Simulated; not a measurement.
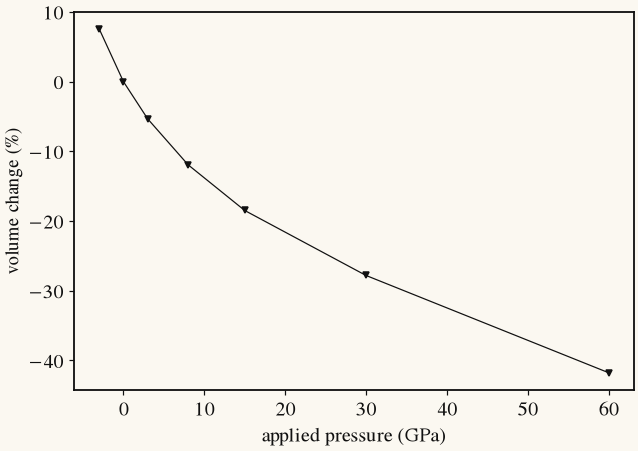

The plot gives the computed volume change against applied pressure for SrAlGe, space group P-6m2 (No. 187).

Structure:
```cif
data_structure
_symmetry_space_group_name_H-M 'P 1'
_symmetry_Int_Tables_number 1
_cell_length_a 4.2878
_cell_length_b 4.2878
_cell_length_c 4.6464
_cell_angle_alpha 90.000
_cell_angle_beta 90.000
_cell_angle_gamma 120.000
_cell_volume 73.98
loop_
_atom_site_label
_atom_site_type_symbol
_atom_site_fract_x
_atom_site_fract_y
_atom_site_fract_z
_atom_site_occupancy
Sr1 Sr 0.00000 0.00000 0.00000 1
Al1 Al 0.66667 0.33333 0.50000 1
Ge1 Ge 0.33333 0.66667 0.50000 1
```

How it was computed, with an electronic-structure code: volume, enthalpy and cell of a crystal along a series of hydrostatic pressures at zero temperature, keeping its symmetry; changes are against the given cell; the k mesh follows the cell and the gap; plane waves with PAW datasets, Γ-centred k mesh; energies extrapolated to zero smearing. Level: PBEsol, no spin polarisation.

wave cutoff 420 eV; occupations Gaussian; k mesh at zero pressure 12×12×10; smearing width at zero pressure 0.1 eV.

From this curve and the settings, what does the calculation give for the change of a, change of c and enthalpy change at the same points?

The change of a goes from 1.61 % at applied pressure −3 GPa to −1.48 % at 60 GPa, not monotonically, with a low of −6.12 % at 30 GPa. The change of c falls from 4.20 % at applied pressure −3 GPa to −39.99 % at 60 GPa. The enthalpy change rises from −0.48 eV/atom at applied pressure −3 GPa to 6.69 eV/atom at 60 GPa.

```json
{"applied pressure (GPa)": "-3", "change of a (%)": "1.61", "change of c (%)": "4.20", "enthalpy change (eV/atom)": "-0.48"}
{"applied pressure (GPa)": "0", "change of a (%)": "0.00", "change of c (%)": "0.00", "enthalpy change (eV/atom)": "0.00"}
{"applied pressure (GPa)": "3", "change of a (%)": "-1.17", "change of c (%)": "-3.08", "enthalpy change (eV/atom)": "0.45"}
{"applied pressure (GPa)": "8", "change of a (%)": "-2.65", "change of c (%)": "-7.08", "enthalpy change (eV/atom)": "1.15"}
{"applied pressure (GPa)": "15", "change of a (%)": "-4.13", "change of c (%)": "-11.30", "enthalpy change (eV/atom)": "2.06"}
{"applied pressure (GPa)": "30", "change of a (%)": "-6.12", "change of c (%)": "-18.07", "enthalpy change (eV/atom)": "3.83"}
{"applied pressure (GPa)": "60", "change of a (%)": "-1.48", "change of c (%)": "-39.99", "enthalpy change (eV/atom)": "6.69"}
```

Note: far from the equilibrium volume.

Timing: 7 timed runs behind this (inputs of 3 atoms) needed 62 s to 3 min of wall time each (median 73 s), on one thread (processor not recorded). For example: PBEsol cell relaxation, 73 s. The program was a development build.
